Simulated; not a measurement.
Single-point calculation of InP3 (part 1 of 2)

- system: InP3 (slab, 24 atoms in the cell)
- method: DFT PBEsol, scalar-relativistic, plane waves, PAW, no spin polarisation

The structure derives from an entry of the Crystallography Open Database. It belongs to a series of runs on one base structure; here: (1 1 0) slab cut from the bulk. Figures and captions count atoms from 1; the log counts them from 0 in places.

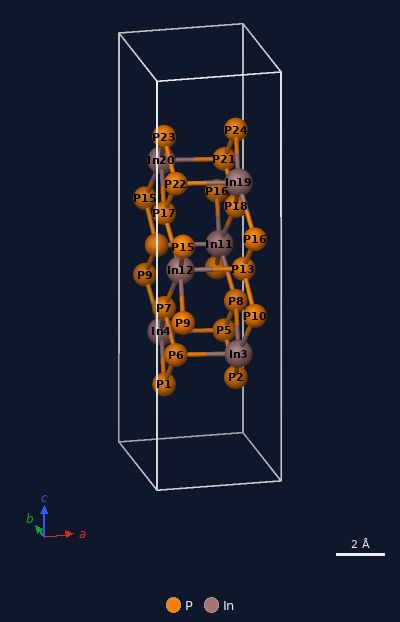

Figure 1. The structure as given in the input (ball-and-stick view of the cell of the calculation, with the vacuum cut short, seen slightly off an axis; atoms are numbered from 1 in the order of the input). An atom can appear more than once, as a periodic image. Near neighbours in the periodic cell (some may lie outside the picture): P has 1 In at 2.87 Å and 2 P at 2.21 Å; In has 5 P at 2.64 to 2.87 Å; P has 2 In at 2.64 to 2.87 Å and 2 P at 2.21 Å; In has 6 P at 2.64 to 2.87 Å.

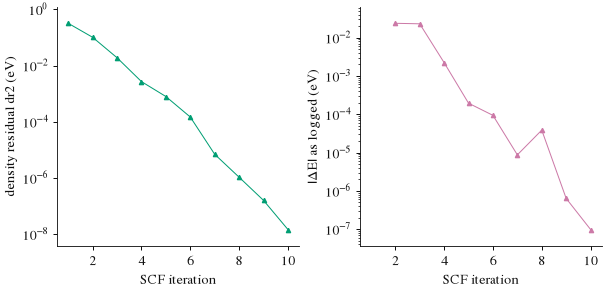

Figure 2. Convergence of the self-consistent field: density residual dr2 and size of the energy change against the SCF iteration. The residual falls at every step.

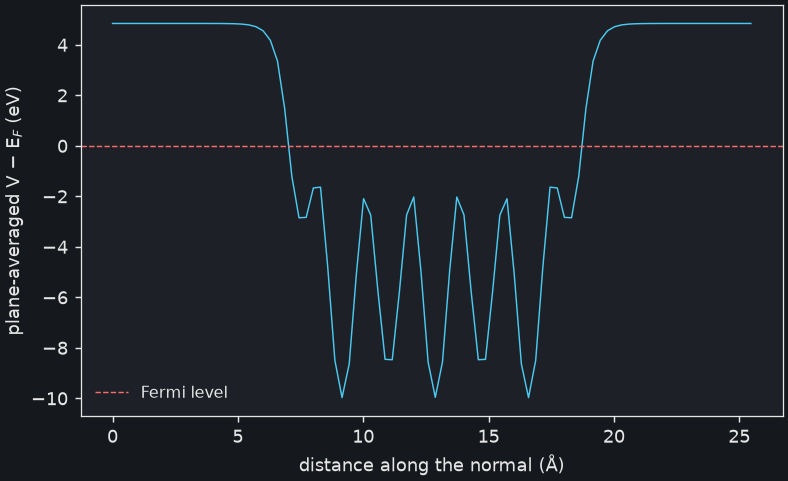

Figure 3. Plane average of the electrostatic potential energy of an electron across the cell, from the Fermi level. The vacuum level lies 4.85 eV above the Fermi level.

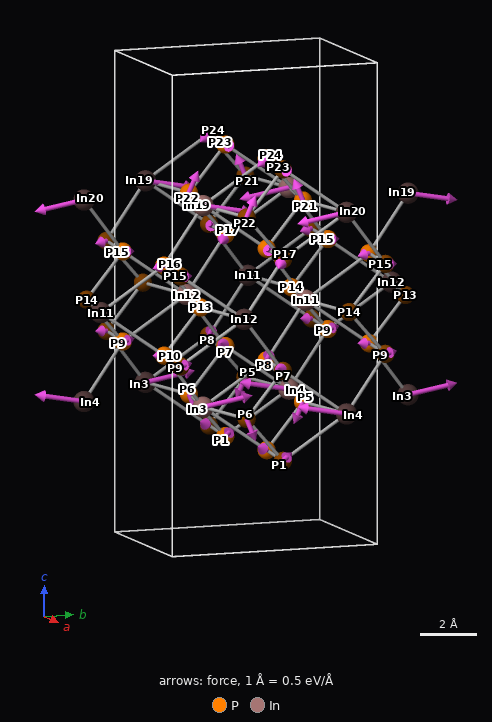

Figure 4. Forces on the atoms as pink arrows (ball-and-stick view of the cell of the calculation, with the vacuum cut short, seen slightly off an axis; neighbours outside the cell are drawn fainter; atoms are numbered from 1 in the order of the input). The largest act on In3, In4, In19, In20 (0.95 eV/Å); P5, P6, P21, P22 (0.44 eV/Å); P7, P8, P17, P18 (0.36 eV/Å); P1, P2, P23, P24 (0.31 eV/Å). The geometry is not a stationary point of this energy.

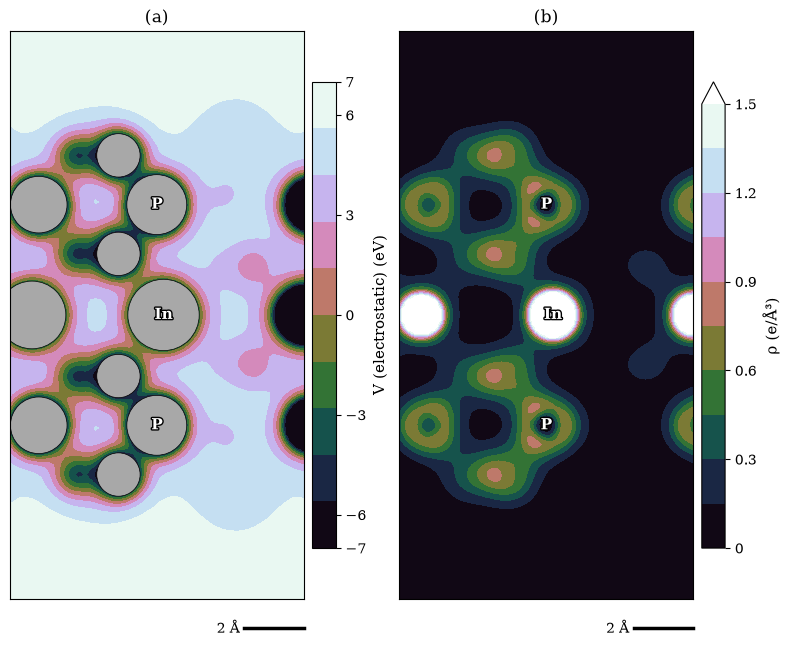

Figure 5. (a) electrostatic potential energy of an electron; (b) valence electron density on the (110) plane of the calculation cell, a cut from vacuum to vacuum. Grey discs, where drawn, cover atomic cores. Atoms in the plane: P and In. The density dies away to nearly zero in the vacuum. The fields are those of the smooth PAW valence density.

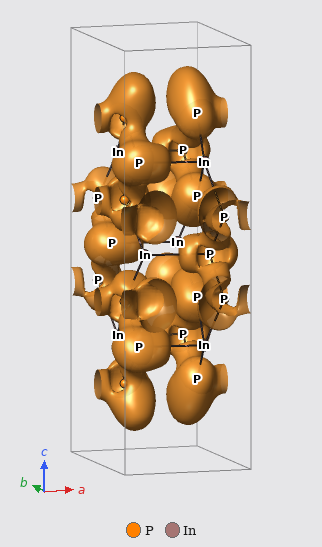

Figure 6. Isosurface of the electron localisation function at 0.7 (orange), seen slightly off an axis. Only the valence region is drawn (cores and ρ < 0.01 e/Å³ removed). Sticks mark near contacts. Values along some short contacts: In–P (2.64 Å): the ELF is about 0.55 at the midpoint.

The input and output of the run follow.

**Input**
```yaml
crystal:
  lattice:
    - [5.3996121206, 0.0, 0.0]
    - [0.5754312982, 7.8158561105, 0.0]
    - [0.0, 0.0, 25.747321705]
  atoms:
    - { symbol: P, position: [0.2052891209, 0.4820482693, 0.2912924337] }
    - { symbol: P, position: [0.7947108791, 0.5179517307, 0.2912924337] }
    - { symbol: In, position: [0.7267209651, 0.2267209651, 0.3557136493] }
    - { symbol: In, position: [0.2732790349, 0.7732790349, 0.3557136493] }
    - { symbol: P, position: [0.7588074176, 0.7052891209, 0.3557136493] }
    - { symbol: P, position: [0.2411925824, 0.2947108791, 0.3557136493] }
    - { symbol: P, position: [0.2052891209, 0.4820482693, 0.4201348649] }
    - { symbol: P, position: [0.7947108791, 0.5179517307, 0.4201348649] }
    - { symbol: P, position: [0.2052891209, 0.9820482693, 0.4355787844] }
    - { symbol: P, position: [0.7947108791, 0.0179517307, 0.4355787844] }
    - { symbol: In, position: [0.7267209651, 0.7267209651, 0.5] }
    - { symbol: In, position: [0.2732790349, 0.2732790349, 0.5] }
    - { symbol: P, position: [0.7588074176, 0.2052891209, 0.5] }
    - { symbol: P, position: [0.2411925824, 0.7947108791, 0.5] }
    - { symbol: P, position: [0.2052891209, 0.9820482693, 0.5644212156] }
    - { symbol: P, position: [0.7947108791, 0.0179517307, 0.5644212156] }
    - { symbol: P, position: [0.2052891209, 0.4820482693, 0.5798651351] }
    - { symbol: P, position: [0.7947108791, 0.5179517307, 0.5798651351] }
    - { symbol: In, position: [0.7267209651, 0.2267209651, 0.6442863507] }
    - { symbol: In, position: [0.2732790349, 0.7732790349, 0.6442863507] }
    - { symbol: P, position: [0.7588074176, 0.7052891209, 0.6442863507] }
    - { symbol: P, position: [0.2411925824, 0.2947108791, 0.6442863507] }
    - { symbol: P, position: [0.2052891209, 0.4820482693, 0.7087075663] }
    - { symbol: P, position: [0.7947108791, 0.5179517307, 0.7087075663] }
basis:
  ecutwfc: 420
kpoints:
  mp_grid: { grid: [7, 5, 1] }
hamiltonian:
  xc: pbesol
scf:
  occupations: { method: gaussian, width: 0.1 }
output:
  forces: true
  stress: true
  eigenvalues: true
  write_density: true
  write_potential: true
  elf: true
  volumetric_format: npy
efield:
  axis: 3
  dipole_correction: true
  ramp_width: 0.04
```

Run as:
```bash
dft run input.yaml --threads 2 --pin off --max-ram 5120MiB --backend cpu --events-out ev --progress --plain --runs-dir out
```

**The program's output**
```
Engine: dft, x86_64-unknown-linux-gnu
Pseudopotentials: kind: paw
Pseudopotential: P, paw, valence charge 5, recommended cutoff 420 eV (normal), P.paw
Pseudopotential: In, paw, valence charge 13, recommended cutoff 420 eV (normal), In.paw
Functional definition: PBEsol
  exchange = pbesol_x
  correlation = pbesol_c
Crystal: 24 atoms, lattice volume = 1086.604 Å³
Basis set: ecut = 420 eV, 21129 PW (Γ), exchange–correlation on 80×108×360 points (8 copies of the dense FFT grid, shifted against one another)
Bands: 108, of which v1, the nominal top of the filled ones, is band 84 counted from 1 (83 counted from 0)
Symmetry: 2 space group operations
k-points: 18 of 35
Non-local potential: P, projectors of the file, l = 0: 2, l = 1: 2, l = 2: 2
Non-local potential: In, projectors of the file, l = 0: 2, l = 1: 2, l = 2: 2, l = 3: 2
PAW form: soft (Blöchl's): semilocal exchange-correlation on the pseudo side does not see the compensation charge
PAW frozen core: P, regenerated for the run's functional, and the local potential with it (the file was generated under x = pbe(κ = 0.804, μ = 0.2195149727645171), c = pbe(β = 0.06672455060314922))
PAW frozen core: In, regenerated for the run's functional, and the local potential with it (the file was generated under x = pbe(κ = 0.804, μ = 0.2195149727645171), c = pbe(β = 0.06672455060314922))
PAW one-centre angular grid: P, 110 points (default); XC on 64 Gauss nodes
PAW one-centre angular grid: In, 590 points (default); XC on 64 Gauss nodes
Initial density: superposition of atomic densities (neutral atoms: chi_scale 0, normalization atom), corrected by the library's trained network
Initial wavefunctions: pseudopotential atomic-orbital guess
Functional: x = pbesol(κ = 0.804, μ = 0.12345679012345678), c = pbesol(β = 0.046)
```

The PBEsol single point behind this (24 atoms in its input) took 7 min on 2 threads of AMD EPYC (Zen 3), with a peak memory of 2.6 GiB. The host was shared with other jobs. The program was a development build.
